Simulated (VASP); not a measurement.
**A series of single points on TiNi**

System: TiNi (2 atoms in the cell).
Method: Kohn-Sham DFT of a periodic cell, PBEsol, VASP PAW PBE potentials, recommended, spin-polarised (VASP 6.6.1).

The 7 runs differ only in the geometry, by an even scaling of the cell at fixed fractional positions. The structure derives from a Materials Project entry.

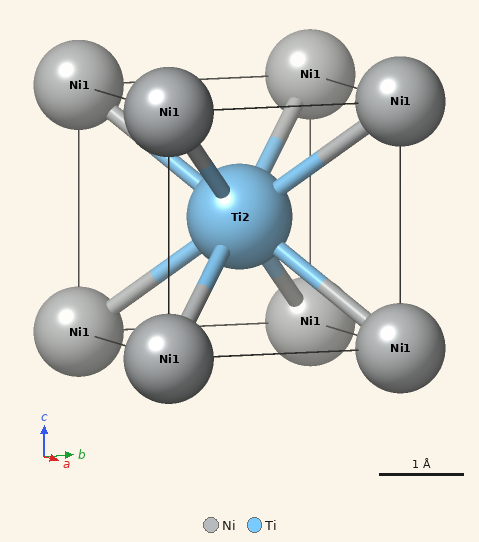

Figure 1. The structure of run 4 (ball-and-stick view of the cell of the calculation, seen slightly off an axis; atoms are numbered from 1 in the order of the input).

## INCAR of run 4
```
SYSTEM = TiNi
PREC = Accurate
ENCUT = 520
EDIFF = 1E-7
ISMEAR = -1
SIGMA = 0.05
LREAL = .False.
LASPH = .True.
NELM = 150
ALGO = Normal
ISIF = 2
LWAVE = .False.
LCHARG = .False.
ISPIN = 2
MAGMOM = 1 1
LORBIT = 11
LMAXMIX = 4
GGA = PS
NBANDS = 22
```

## KPOINTS of run 4
```
regular mesh
0
Gamma
  9 9 9
  0 0 0
```

## POSCAR of run 4
```
TiNi
1.0
    2.9880661300      0.0000000000      0.0000000000
    0.0000000000      2.9880661300      0.0000000000
    0.0000000000      0.0000000000      2.9880661300
Ni Ti
1 1
Direct
    0.0000000000      0.0000000000      0.0000000000
    0.5000000000      0.5000000000      0.5000000000
```

Command:
```bash
cat potpaw_PBE.64/Ni/POTCAR potpaw_PBE.64/Ti_sv/POTCAR > POTCAR
mpirun -np 1 vasp_std > vasp.out
```

Run 5 differs from it as follows:
```diff
-    2.9880661300      0.0000000000      0.0000000000
-    0.0000000000      2.9880661300      0.0000000000
-    0.0000000000      0.0000000000      2.9880661300
+    3.0078552241      0.0000000000      0.0000000000
+    0.0000000000      3.0078552241      0.0000000000
+    0.0000000000      0.0000000000      3.0078552241
```

## Results, with one run withheld

| run | volume per atom (Å³) | free energy per atom, from the lowest run given (meV) | pressure (GPa) |
| --- | --- | --- | --- |
| 1 | 12.539 | 13.61 | 8.14 |
| 2 | 12.806 | 3.50 | 3.96 |
| 3 | 13.073 | 0.00 | 0.21 |
| 4 | 13.340 | 2.44 | −3.16 |
| 5 | 13.606 | ? | ? |
| 6 | 13.873 | 22.79 | −8.91 |
| 7 | 14.140 | 39.68 | −11.38 |

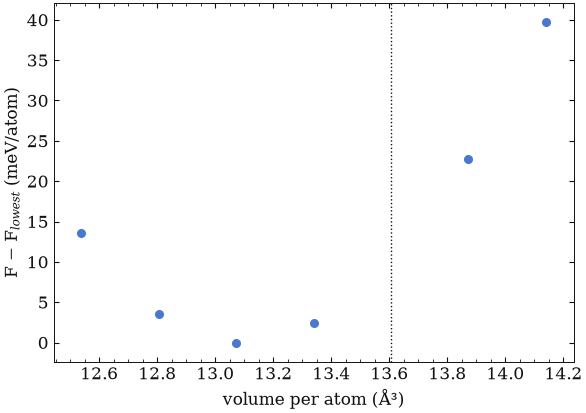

Figure 2. Free energy per atom of the runs given; the dotted line marks run 5.

Estimate the energy of run 5 from the others.

A cubic polynomial in V^(−2/3) (the Birch–Murnaghan form), fitted to the 6 runs given, misses them by at most 0.01 meV per atom. With x = V^(−2/3) − 0.17836 Å⁻², it reads F = 1.3463 − 1635.7 x + 4.9036e+05 x² + 3.3782e+05 x³ (meV per atom). At run 5 it gives 10.20 meV per atom, and the run itself gives 10.22. The slope of the fit gives a pressure −dF/dV of −6.16 GPa there, and the run prints −6.21 GPa. The fit has its minimum at 13.092 Å³ per atom, where V d²F/dV² gives 173 GPa: the bulk modulus at this level, since symmetry fixes the shape and the positions.

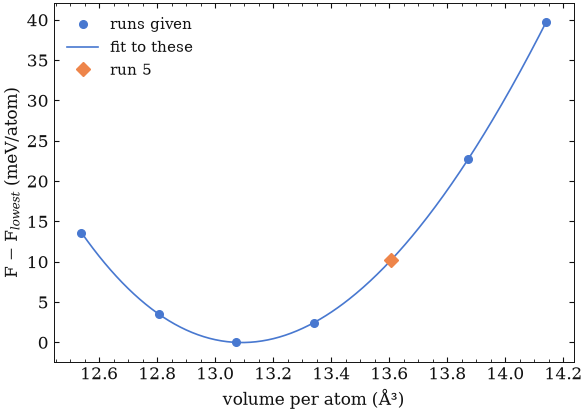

Figure 3. The fit and the withheld run.

## OSZICAR and lines of OUTCAR (run 5)
```
N       E                     dE             d eps       ncg     rms          rms(c)
DAV:   1     0.176073559002E+03    0.17607E+03   -0.10394E+04  3240   0.130E+03
DAV:   2    -0.206403416562E+01   -0.17814E+03   -0.17017E+03  3128   0.313E+02
DAV:   3    -0.170604014021E+02   -0.14996E+02   -0.14582E+02  4594   0.877E+01
DAV:   4    -0.176259380684E+02   -0.56554E+00   -0.56406E+00  3414   0.146E+01
DAV:   5    -0.176398734366E+02   -0.13935E-01   -0.13933E-01  3730   0.226E+00    0.150E+01
DAV:   6    -0.161863753005E+02    0.14535E+01   -0.11028E+01  3532   0.493E+01    0.980E+00
DAV:   7    -0.166550637589E+02   -0.46869E+00   -0.13103E+01  3740   0.392E+01    0.173E+01
DAV:   8    -0.152105128806E+02    0.14446E+01   -0.99458E+00  3542   0.266E+01    0.202E+00
DAV:   9    -0.151878823287E+02    0.22631E-01   -0.25595E-01  4412   0.516E+00    0.128E+00
DAV:  10    -0.151893860096E+02   -0.15037E-02   -0.23313E-02  3326   0.140E+00    0.850E-01
DAV:  11    -0.151876851434E+02    0.17009E-02   -0.47947E-03  4274   0.743E-01    0.323E-01
DAV:  12    -0.151874069790E+02    0.27816E-03   -0.10260E-03  3882   0.299E-01    0.144E-01
DAV:  13    -0.151873202058E+02    0.86773E-04   -0.30347E-04  4174   0.150E-01    0.483E-02
DAV:  14    -0.151873050167E+02    0.15189E-04   -0.40415E-05  4304   0.529E-02    0.188E-02
DAV:  15    -0.151873043329E+02    0.68384E-06   -0.24522E-06  3470   0.126E-02    0.107E-02
DAV:  16    -0.151873042007E+02    0.13217E-06   -0.13959E-06  3948   0.115E-02    0.404E-03
DAV:  17    -0.151873041567E+02    0.44009E-07   -0.35444E-07  3372   0.583E-03
   1 F= -.15187304E+02 E0= -.15172155E+02  d E =-.302985E-01  mag=     0.0023
[... from OUTCAR:]
  free energy    TOTEN  =       -15.18730416 eV
  energy without entropy =      -15.15700562  energy(sigma->0) =      -15.17215489
 E-fermi :   9.2368     XC(G=0): -12.5566     alpha+bet :-16.9049
  free  energy   TOTEN  =       -15.1873041567 eV
  energy  without entropy=      -15.1570056190  energy(sigma->0) =      -15.17215489
```

Run times: 6 timed runs behind this (PBEsol equation of state; inputs of 2 atoms) needed 22 to 27 s of wall time each (median 23 s), on one MPI rank of AMD EPYC 9R45 (Zen 5). The hosts were shared with other jobs, which can slow a run.
